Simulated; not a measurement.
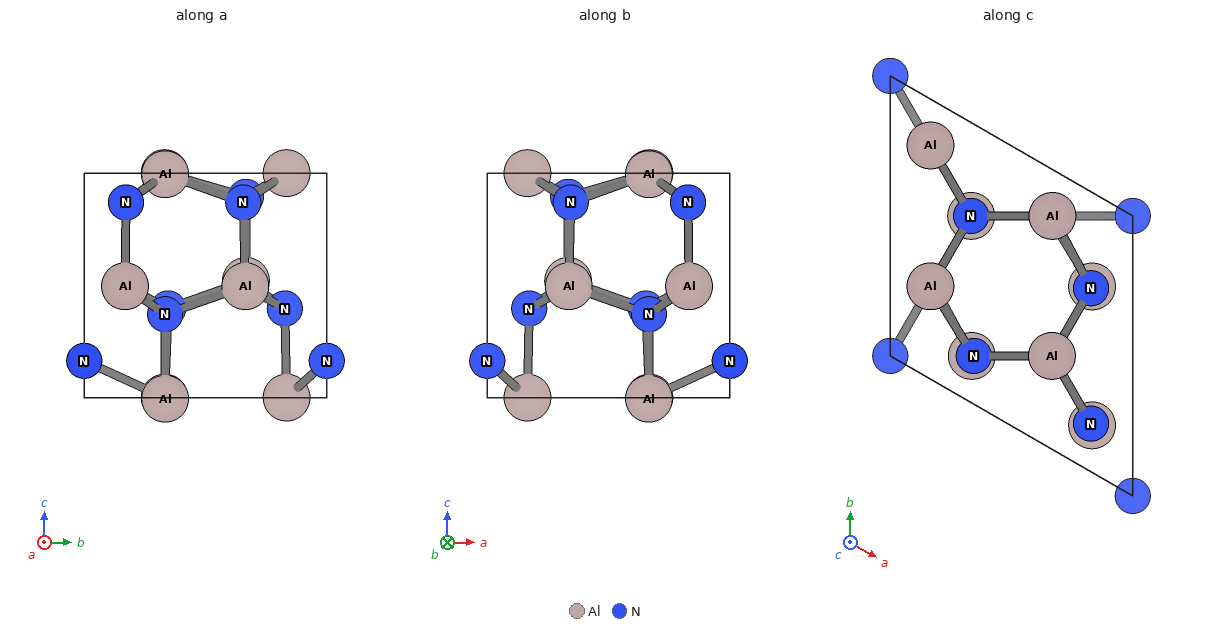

The figure gives a ball-and-stick picture of the atoms, viewed along the a axis, along the b axis and along the c axis. The wireframe shows the conventional unit cell.

The lattice constants are a = 6.26 Å, b = 6.26 Å, c = 5.02 Å, α = 90.00°, β = 90.00°, γ = 120.00°.

The composition is Al8N9.

Give the space group.

P3m1 (No. 156).

Describe the bonded network.

The bonds build a three-dimensional framework.

Starting structure: a structure listed in the Materials Project, repeated into a supercell with a point defect put in. The atoms were relaxed in a fixed cell with DFT PBE, scalar-relativistic, plane waves, PAW.

Timing: the PBE relaxation behind this (17 atoms in its input) took 44 s on 4 threads of Arm Neoverse V1, with a peak memory of 0.59 GiB. The host was shared, and the program was a development build.
